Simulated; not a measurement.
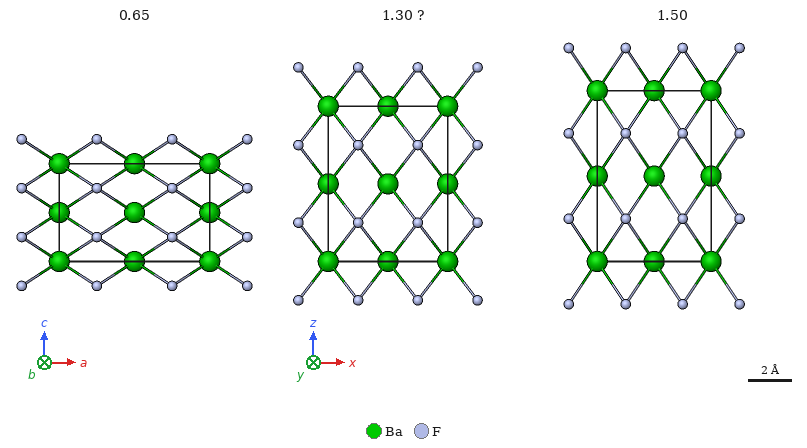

A crystal of BaF$_{2}$ (Fm-3m): the ratio of the cell's length along z to its lengths across, counted as 1 for the reference, is changed at fixed volume (a tetragonal or Bain path), with the atoms kept at their fractional coordinates. x, y and z are the Cartesian axes of the input. The picture is a ball-and-stick view of the conventional cell (4 times the calculation's cell), seen along the b axis. Lengths and directions refer to the drawn axes.

Theory: DFT PBE, scalar-relativistic, plane waves, PAW. Settings: plane-wave cutoff 420 eV; k-point mesh 8 × 8 × 8; occupations gaussian; smearing width 0.05 eV; no spin polarisation. Energies (free energies at the smearing named) are counted from the cell as listed in its source, which wasn't relaxed.

```json
{"axial ratio over its reference value": "0.650", "energy change (meV/atom)": "446"}
{"axial ratio over its reference value": "0.707", "energy change (meV/atom)": "269"}
{"axial ratio over its reference value": "0.780", "energy change (meV/atom)": "130"}
{"axial ratio over its reference value": "0.850", "energy change (meV/atom)": "54"}
{"axial ratio over its reference value": "0.920", "energy change (meV/atom)": "14"}
{"axial ratio over its reference value": "0.960", "energy change (meV/atom)": "3"}
{"axial ratio over its reference value": "1.000", "energy change (meV/atom)": "0"}
{"axial ratio over its reference value": "1.050", "energy change (meV/atom)": "5"}
{"axial ratio over its reference value": "1.100", "energy change (meV/atom)": "20"}
{"axial ratio over its reference value": "1.200", "energy change (meV/atom)": "76"}
{"axial ratio over its reference value": "1.300", "energy change (meV/atom)": "?"}
{"axial ratio over its reference value": "1.414", "energy change (meV/atom)": "320"}
{"axial ratio over its reference value": "1.500", "energy change (meV/atom)": "465"}
```

**Estimate the missing energy from the other rows, and compare with the calculation.**

A straight line between the two neighbours gives 190 meV/atom. A cubic through the four nearest rows (1.100, 1.200, 1.414, 1.500) gives, with Lagrange weights, (−0.1815)(20) + (0.7103)(76) + (0.6922)(320) + (−0.2209)(465) = 169 meV/atom. The calculation gives 169 meV/atom, so the cubic is right to the digits shown and the straight line 21 meV/atom too high, as the curve bends upwards here.

The whole profile:

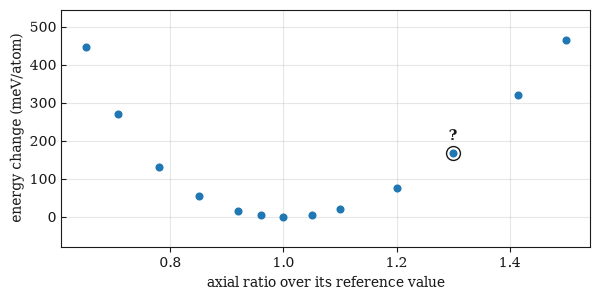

Run times: 13 of the runs behind this (PBE single point; inputs of 3 atoms) took 1.5 to 3.6 s of wall time each (median 2.8 s), on one thread of Arm Neoverse V2. Launch command: `dft run input.yaml --threads 1 --pin off --max-ram 2560MiB --backend cpu --events-out ev --progress --plain --runs-dir out`. The hosts were shared, so the times are rough. The program was a development build.
